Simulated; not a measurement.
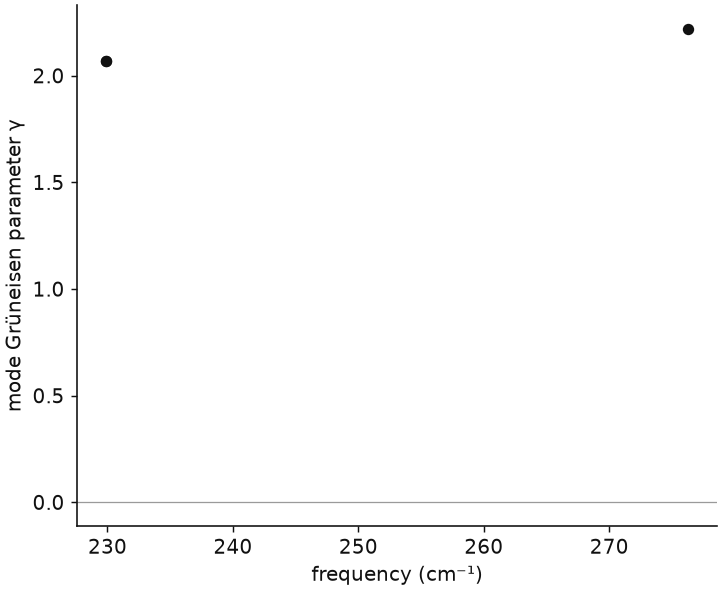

The picture above shows the mode Grüneisen parameters against frequency for ZnNi, space group P4/mmm (No. 123).

The given structure:
```yaml
crystal:
  lattice:
    - [2.63228, 0.00000, 0.00000]
    - [0.00000, 2.63228, 0.00000]
    - [0.00000, 0.00000, 3.19259]
  atoms:
    - { symbol: Zn, position: [0.50000, 0.50000, 0.50000] }
    - { symbol: Ni, position: [0.00000, 0.00000, 0.00000] }
```

Computed with an electronic-structure code: mode Grüneisen parameters, minus d ln(frequency) over d ln(volume), from cells at 0.98 and 1.02 times the rest volume with shape and atoms relaxed, modes matched by rank; plane waves with PAW datasets, Γ-centred k mesh. Level: LDA, no spin polarisation.

wave cutoff 420 eV; k mesh 16×16×14; occupations Fermi–Dirac; smearing width 0.15 eV; phonon method linear response; q mesh 1×1×1.

What range do the mode Grüneisen parameters cover, and does any mode soften under pressure?

Answer. They run from 2.07 to 2.22; none is negative, so every mode shown stiffens under compression.

Limits of the calculation: metal sensitive to the k mesh; no spin polarisation, a magnetic state may lie lower.

Wall time of the runs: LDA fixed-volume relaxation (2 runs, 2 atoms), 34 to 35 s each; LDA cell relaxation (2 atoms), 50 s; LDA phonon run (3 runs), 1.9 to 2 min each. They ran on one thread of Arm Neoverse V2. This isn't a like-for-like benchmark. The hosts were shared, so the times are rough. The program was a development build.
